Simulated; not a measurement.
# A series of single points on TaN

System: TaN (Fm-3m, 2 atoms in the cell).
Method: Kohn-Sham DFT of a periodic cell, LDA, built-in PAW, no spin polarisation.

The 5 runs differ only in the geometry, by an even scaling of the cell at fixed fractional positions. The structure derives from a Materials Project entry.

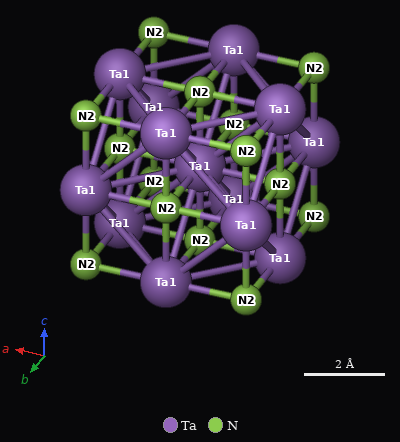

Figure 1. The structure of run 3 (ball-and-stick view of the cell 4 times as large as that of the calculation, set on its symmetry axes, seen at an oblique angle; atoms are numbered from 1 in the order of the input).

### Input of run 3
```yaml
crystal:
  lattice:
    - [0.0, 2.1964814589, 2.1964814589]
    - [2.1964814589, 0.0, 2.1964814589]
    - [2.1964814589, 2.1964814589, 0.0]
  atoms:
    - { symbol: Ta, position: [0.5, 0.5, 0.5] }
    - { symbol: "N", position: [0.0, 0.0, 0.0] }
hamiltonian:
  xc: lda
  pseudopotentials: { kind: paw }
kpoints:
  mp_grid: { grid: [10, 10, 10] }
scf:
  occupations: { method: fermi_dirac, width: 0.05 }
output:
  forces: true
  stress: true
  eigenvalues: true
```

Command:
```bash
dft run input.yaml --threads 2 --pin off --max-ram 5120MiB --backend cpu --events-out ev --progress --plain --runs-dir out
```

Run 4 differs from it as follows:
```diff
-    - [0.0, 2.1964814589, 2.1964814589]
-    - [2.1964814589, 0.0, 2.1964814589]
-    - [2.1964814589, 2.1964814589, 0.0]
+    - [0.0, 2.211323, 2.211323]
+    - [2.211323, 0.0, 2.211323]
+    - [2.211323, 2.211323, 0.0]
```

### Results, with one run withheld

```csv
run,volume per atom (Å³),"free energy per atom, from the lowest run given (meV)",pressure (GPa)
1,10.164,0.12,4.14
2,10.381,0.00,−3.79
3,10.597,9.97,−10.86
4,10.813,?,?
5,11.246,90.26,−27.81
```

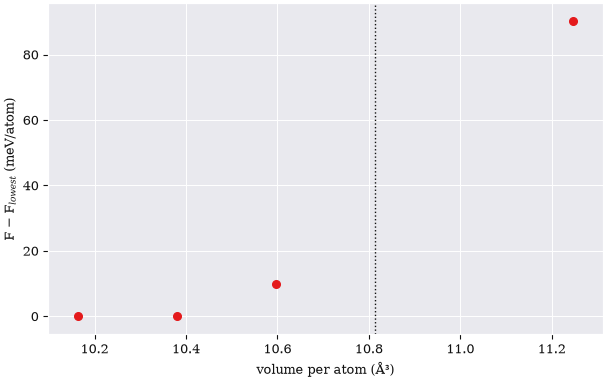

Figure 2. Free energy per atom of the runs given; the dotted line marks run 4.

Estimate the energy of run 4 from the others.

A quadratic polynomial in V^(−2/3) (the Birch–Murnaghan form), fitted to the 4 runs given, misses them by at most 0.03 meV per atom. With x = V^(−2/3) − 0.20744 Å⁻², it reads F = 9.1062 − 4971.8 x + 5.9642e+05 x² (meV per atom). At run 4 it gives 28.84 meV per atom, and the run itself gives 28.94. The slope of the fit gives a pressure −dF/dV of −17.12 GPa there, and the run prints −17.17 GPa. The two needn't agree exactly: the fit is approximate, and the printed stress carries an error of its own. The fit has its minimum at 10.273 Å³ per atom, where V d²F/dV² gives 370 GPa: the bulk modulus at this level, since symmetry fixes the shape and the positions.

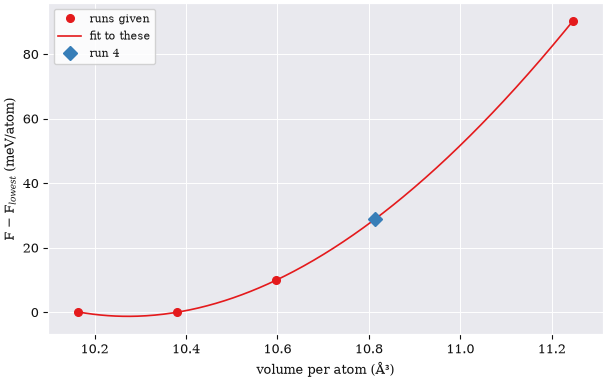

Figure 3. The fit and the withheld run.

### Output, shortened to warnings, some set-up lines, iterations and results (run 4)
```
Basis set: ecut = 420 eV, 411 PW (Γ)
Symmetry: 48 space group operations
k-points: 47 of 1000
Initial density: superposition of atomic densities (neutral atoms: chi_scale 0, normalization atom), corrected by the library's trained network
[...]
SCF iter   1: F=—  HF=-10058.667057 eV  |F-HF|=—  |Δ(HF+E_count)|=         —  Δρ=1.07e-2  dr2=2.80e-2  ethr=1.77e-3  ⟨swp⟩=6.0  Hψ=7301  notcnv=0  defer=4
SCF iter   2: F=—  HF=-10058.663894 eV  |F-HF|=—  |Δ(HF+E_count)|=   3.16e-3  Δρ=7.61e-3  dr2=1.52e-2  ethr=1.56e-4  ⟨swp⟩=1.0  Hψ=1176  notcnv=0  defer=14
SCF iter   3: F=—  HF=-10058.660454 eV  |F-HF|=—  |Δ(HF+E_count)|=   3.44e-3  Δρ=1.18e-3  dr2=3.04e-4  ethr=8.42e-5  ⟨swp⟩=2.0  Hψ=850  notcnv=0  defer=14
SCF iter   4: F=—  HF=-10058.660326 eV  |F-HF|=—  |Δ(HF+E_count)|=   1.29e-4  Δρ=1.81e-4  dr2=6.06e-6  ethr=1.69e-6  ⟨swp⟩=2.1  Hψ=839  notcnv=0  defer=14
SCF iter   5: F=—  HF=-10058.660323 eV  |F-HF|=—  |Δ(HF+E_count)|=   3.09e-6  Δρ=2.98e-5  dr2=1.75e-7  ethr=3.36e-8  ⟨swp⟩=2.5  Hψ=1017  notcnv=0  defer=14
SCF iter   6: F=-10058.660323 eV  HF=-10058.660323 eV  |F-HF|=3.49e-10  |Δ(HF+E_count)|=   4.41e-8  Δρ=3.16e-6  dr2=8.85e-10  ethr=5.56e-10  ⟨swp⟩=7.4  Hψ=3411  notcnv=0
SCF 1 converged in 6 iterations: F = -10058.660323 eV  dr2 = 8.85e-10
SCF converged after 6 iterations
Free energy (F): -10058.660323 eV
Harris-Foulkes:  -10058.660323 eV  (|F-HF|=3.49e-10)
Internal energy: -10058.654022 eV  (E = F + TS)
E sigma→0 (E₀):  -10058.657173 eV
Entropy (-TS):   -0.006300 eV (-3.150 meV/atom)
Fermi energy:    20.945300 eV
--- Per-component energies (eV) ---
  E_band       = -56.392276
  E_kinetic    = 499.358404
  E_local      = -601.215350  (includes V_loc(G=0)·N_el)
  E_nonlocal   = 66.718776
  E_hartree    = 199.403070
  E_xc         = -277.456305
  E_vxc        = -281.569402  (∫ρ·V_xc dr)
  E_paw        = -8267.181597  (= ΣΔE_a)
  E_vpaw       = -138.490783  (= ΣTr[D̂ρ^β])
  E_aug_tail   = 0.000149  (compensation charges beyond the density's cutoff)
  E_ewald      = -1678.620117
  E_core_change = 0.338947  (= ΣΔE_core)
  E_smearing   = -0.006300  (= −TS)
  E_closure    = -0.000000  (closes the sum)
  Σ components = -10058.660323   (vs F -10058.660323, Δ=0.00e0)
--- Forces (eV/Å), atoms counted from 1 ---
  atom   1  Ta     0.00000000    -0.00000000     0.00000000
  atom   2  N     -0.00000000     0.00000000    -0.00000000
  max |Σ_I F_I| component: 4.04e-29 eV/Å
--- Stress (GPa, compression-positive) ---
      -17.174686       0.000000      -0.000000
       -0.000000     -17.174686      -0.000000
        0.000000      -0.000000     -17.174686
  P = ⅓ Tr σ = -17.1747 GPa (-171.747 kbar)
```

Notes: Spin–orbit coupling is left out, which matters for Ta.

Run times: 5 timed runs behind this (LDA single point; inputs of 2 atoms) took 0.67 to 0.68 s of wall time each (median 0.68 s), on 2 threads of Arm Neoverse V2. The hosts were shared with other jobs. The program was a development build.
